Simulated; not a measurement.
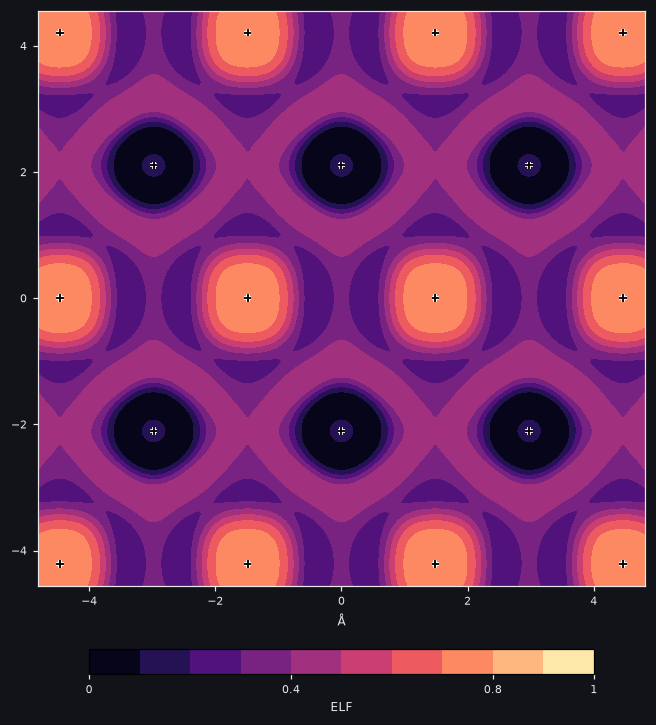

The ELF on a plane through atoms (crosses mark nuclei in the plane).

Level of theory: Kohn-Sham DFT of a periodic cell, PBEsol, built-in PAW.

Candidates:
A. AlRh, a = 2.98 Å, b = 2.98 Å, c = 2.98 Å, α = 90.00°, β = 90.00°, γ = 90.00°. Space group Pm-3m; a structure from a database of computed crystals, not necessarily the ambient phase.
B. SiGe, a = 3.77 Å, b = 3.77 Å, c = 6.24 Å, α = 90.00°, β = 90.00°, γ = 120.00°. Space group P6₃mc; a structure from a database of computed crystals, not necessarily the ambient phase; computed pressure about 10 GPa in this cell.

**Which system is this?**

Candidate A: AlRh on the (110) plane of the conventional cell, which holds Rh and Al. Al–Rh (2.58 Å): the ELF is about 0.35 at the midpoint.

Wall-clock times: PBEsol band structure (2 atoms), 0.96 s; PBEsol cell relaxation (4 atoms), 14 s. They ran on 2 threads of Arm Neoverse V2. Each time covers all that its run computed. The hosts were shared, and the program was a development build.
